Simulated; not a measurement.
# Mending a geometry relaxation on Al₄Ga₃As₈

System: Al₄Ga₃As₈ (defect cell, 15 atoms in the cell, total charge −3).
Method of run 1: DFT, PBE, plane waves, PAW.

The structure derives from a Materials Project entry. Text and figures count atoms from 1; the logs count them from 0 in places.

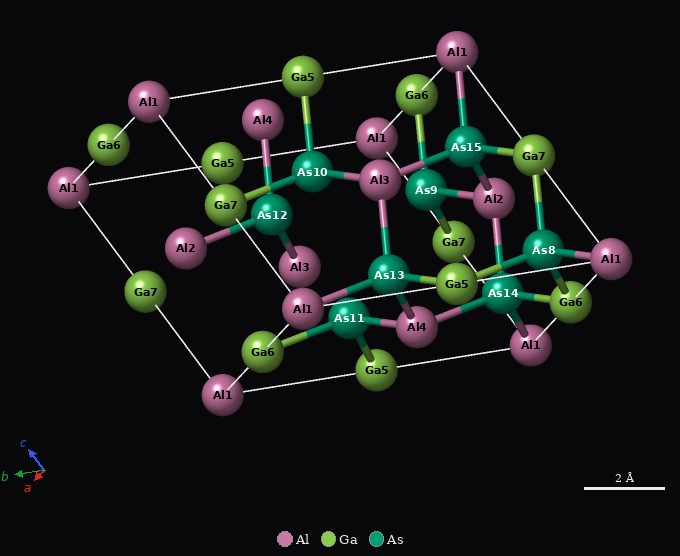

Fig. 1: The starting structure (ball-and-stick view of the cell of the calculation, seen at an oblique angle; atoms are numbered from 1 in the order of the input).

## Input file, run 1
```yaml
crystal:
  lattice:
    - [4.05718172, -2.3424149582, 6.6239081406]
    - [0.0, 4.6848299164, 6.6239081406]
    - [-4.05718172, -2.3424149582, 6.6239081406]
  atoms:
    - { symbol: Al, position: [0.9997345872, 0.9997345872, 0.9997345872] }
    - { symbol: Al, position: [0.4997345872, 0.9997345872, 0.4997345872] }
    - { symbol: Al, position: [0.9997345872, 0.4997345872, 0.4997345872] }
    - { symbol: Al, position: [0.4997345872, 0.4997345872, 0.9997345872] }
    - { symbol: Ga, position: [0.0001661657, 0.5001661657, 0.0001661657] }
    - { symbol: Ga, position: [0.5001661657, 0.0001661657, 0.0001661657] }
    - { symbol: Ga, position: [0.0001661657, 0.0001661657, 0.5001661657] }
    - { symbol: As, position: [0.124638629, 0.124638629, 0.124638629] }
    - { symbol: As, position: [0.624638629, 0.124638629, 0.624638629] }
    - { symbol: As, position: [0.124638629, 0.624638629, 0.624638629] }
    - { symbol: As, position: [0.624638629, 0.624638629, 0.124638629] }
    - { symbol: As, position: [0.6254616181, 0.6254616181, 0.6254616181] }
    - { symbol: As, position: [0.1254616181, 0.6254616181, 0.1254616181] }
    - { symbol: As, position: [0.6254616181, 0.1254616181, 0.1254616181] }
    - { symbol: As, position: [0.1254616181, 0.1254616181, 0.6254616181] }
total_charge: -3
basis:
  ecutwfc: 420
kpoints:
  mp_grid: { grid: [3, 3, 3] }
hamiltonian:
  xc: pbe
scf:
  occupations: { method: gaussian, width: 0.05 }
  max_iter: 100
output:
  forces: true
  eigenvalues: true
  stress: true
relax:
  adjacent_minimum: "off"
  f_tol: 0.02
  max_steps: 50
magnetization:
  spin_polarized: many
```

Command:
```bash
dft run input.yaml --threads 4 --pin off --max-ram 9216MiB --backend cpu --events-out ev --progress --plain --runs-dir out
```

Hardware: 4 threads of Arm Neoverse V2, 24 GiB of memory available, shared host.

## Output (run 1)
```
Error: YAML parse error: error: line 41 column 19: invalid boolean (strict mode expects true/false)
  --> <input>:41:19
   |
39 |   max_steps: 50
40 | magnetization:
41 |   spin_polarized: many
   |                   ^ invalid boolean (strict mode expects true/false)
```

Q: What should be changed in this input?

A: This input holds a deliberate fault: a value of the wrong type (`magnetization.spin_polarized`). The program refused the input: “YAML parse error: error: line 41 column 19: invalid boolean (strict mode expects true/false) --> <input>:41:19 | 39 | max_steps: 50 40 | magnetization: 41 | spin_polarized: many | ^ invalid boolean (strict mode expects true/false)”

A run of the same system that converges differs from this input as follows (lines with − go, lines with + come):
```diff
-  max_iter: 100
+  write_density: true
+  write_potential: true
+  elf: true
+  volumetric_format: npy
-magnetization:
-  spin_polarized: many
```

## Output, shortened to warnings, some set-up lines, iterations and results (run 2)
```
Warning: output.stress: scf.convergence.dr2_threshold = 1e-7 eV (the SCF's general default) is looser than the 1.5e-9 eV advised for a printed stress (1e-10 eV for each atom of the cell: 15). What an SCF threshold leaves in a stress goes as its square root, and in the free energy as the threshold itself, and one threshold admits the most on a small cell: of the crystals measured, under no hybrid …
Basis set: ecut = 420 eV, 7391 PW (Γ), exchange–correlation on 120×120×120 points (8 copies of the dense FFT grid, shifted against one another)
Symmetry: 6 space group operations
k-points: 6 of 27 (time reversal used)
Initial density: superposition of atomic densities (neutral atoms scaled as one to the charged cell's electrons: chi_scale 0, normalization atom), corrected by the library's trained network
[...]
SCF iter   1: F=—  HF=-52337.253546 eV  |F-HF|=—  |Δ(HF+E_count)|=         —  Δρ=5.32e-2  dr2=1.40e1  ethr=1.77e-3  ⟨swp⟩=6.3  Hψ=2503  notcnv=0  defer=11
SCF iter   2: F=—  HF=-52332.792178 eV  |F-HF|=—  |Δ(HF+E_count)|=    4.46e0  Δρ=2.03e-2  dr2=2.33e0  ethr=1.77e-3  ⟨swp⟩=3.0  Hψ=1320  notcnv=0  defer=72
SCF iter   3: F=—  HF=-52331.985447 eV  |F-HF|=—  |Δ(HF+E_count)|=   8.07e-1  Δρ=1.31e-2  dr2=5.52e-1  ethr=1.34e-3  ⟨swp⟩=3.3  Hψ=1114  notcnv=0  defer=71
SCF iter   4: F=—  HF=-52331.468597 eV  |F-HF|=—  |Δ(HF+E_count)|=   5.17e-1  Δρ=2.34e-3  dr2=2.71e-2  ethr=3.17e-4  ⟨swp⟩=3.5  Hψ=1090  notcnv=0  defer=67
SCF iter   5: F=—  HF=-52331.464824 eV  |F-HF|=—  |Δ(HF+E_count)|=   3.77e-3  Δρ=8.53e-4  dr2=5.38e-3  ethr=1.56e-5  ⟨swp⟩=2.2  Hψ=1127  notcnv=0  defer=67
[... 31 lines ...]
SCF iter   2: F=—  HF=-52332.804408 eV  |F-HF|=—  |Δ(HF+E_count)|=   7.05e-6  Δρ=6.36e-6  dr2=2.73e-7  ethr=3.93e-10  ⟨swp⟩=2.0  Hψ=1088  notcnv=0
SCF iter   3: F=—  HF=-52332.804408 eV  |F-HF|=—  |Δ(HF+E_count)|=   9.07e-8  Δρ=4.14e-6  dr2=1.26e-7  ethr=1.57e-10  ⟨swp⟩=2.0  Hψ=811  notcnv=0
SCF iter   4: F=-52332.804409 eV  HF=-52332.804409 eV  |F-HF|=1.41e-8  |Δ(HF+E_count)|=   9.54e-8  Δρ=1.13e-6  dr2=6.65e-9  ethr=5.75e-11  ⟨swp⟩=8.3  Hψ=3461  notcnv=0
SCF 5 converged in 4 iterations: F = -52332.804409 eV  dr2 = 6.65e-9
relax step   5: F+E_penalty+E_count = -52332.80440853 eV  Δ(F+E_penalty+E_count) = -5.529e-7 eV  max|allowed force component| = 1.772e-2 eV/Å  Δτ_max = 0.0000 Å  (4 SCF …
SCF converged after 4 iterations
Free energy (F): -52332.804409 eV
Harris-Foulkes:  -52332.804409 eV  (|F-HF|=1.41e-8)
Internal energy: -52332.804409 eV  (E = F + TS)
E sigma→0 (E₀):  -52332.804409 eV
Fermi energy:    6.773549 eV
--- Per-component energies (eV) ---
  E_band       = -2429.995430
  E_kinetic    = 1283.779864
  E_local      = -23773.756895  (includes V_loc(G=0)·N_el)
  E_nonlocal   = -4049.524522
  E_hartree    = 12223.124142
  E_xc         = -1020.782080
  E_vxc        = -950.423426  (∫ρ·V_xc dr)
  E_paw        = -22514.753747  (= ΣΔE_a)
  E_vpaw       = 613.680703  (= ΣTr[D̂ρ^β])
  E_aug_tail   = -0.000267  (compensation charges beyond the density's cutoff)
  E_ewald      = -14480.890904
  E_smearing   = -0.000000  (= −TS)
  E_closure    = -0.000000  (closes the sum)
  E_deformation_potential = -36.555927  (in the stress; not in F)
  Σ components = -52332.804409   (vs F -52332.804409, Δ=0.00e0)
--- Forces (eV/Å), atoms counted from 1 ---
  atom   1  Al    -0.00000000    -0.00000000    -0.00308655
  atom   2  Al     0.00000000     0.00163709    -0.00714294
  atom   3  Al     0.00141776    -0.00081855    -0.00714294
  atom   4  Al    -0.00141776    -0.00081855    -0.00714294
  atom   5  Ga     0.00000000     0.00989066    -0.01771960
  atom   6  Ga     0.00856556    -0.00494533    -0.01771960
  atom   7  Ga    -0.00856556    -0.00494533    -0.01771960
  atom   8  As     0.00000000     0.00000000     0.00420574
  atom   9  As     0.00000000    -0.01298319     0.01273420
  atom  10  As    -0.01124377     0.00649159     0.01273420
  atom  11  As     0.01124377     0.00649159     0.01273420
  atom  12  As    -0.00000000     0.00000000     0.01427927
  atom  13  As    -0.00000000    -0.00348199     0.00699644
  atom  14  As    -0.00301549     0.00174099     0.00699644
  atom  15  As     0.00301549     0.00174099     0.00699644
  max |Σ_I F_I| component: 2.77e-6 eV/Å
--- Stress (GPa, compression-positive) ---
       -3.992423       0.000000       0.000000
        0.000000      -3.992423       0.000000
        0.000000       0.000000      -3.766033
  P = ⅓ Tr σ = -3.9170 GPa (-39.170 kbar)
--- Relaxed structure (5 steps of the walk, 5 accepted, 0 SCFs on fresh bases) ---
  F+E_penalty+E_count = -52332.80440853 eV   max|allowed force component| = 1.772e-2 eV/Å
  atoms:
    - { symbol: Al, position: [0.9998816143692584, 0.9998816143692583, 0.9998816143692584] }
    - { symbol: Al, position: [0.5138814301771752, 0.9871023363407562, 0.5138814301771752] }
    - { symbol: Al, position: [0.9871023363407562, 0.5138814301771752, 0.5138814301771752] }
    - { symbol: Al, position: [0.5138814301771752, 0.5138814301771751, 0.9871023363407562] }
[...]
```

## The two runs side by side

| quantity | run 1 | run 2 |
| --- | --- | --- |
| outcome | refused | converged |
| free energy per atom (eV) | – | −3488.8536 |
| gap on the mesh (eV) | – | 0.45 |
| volume per atom (Å³) | – | 25.18 |
| largest force (eV/Å) | – | 0.020 |
| SCF iterations | – | 31 |
| irreducible k-points | – | 6 |

Notes on run 2: Warnings of the run: the SCF threshold is looser than advised for the printed stress.
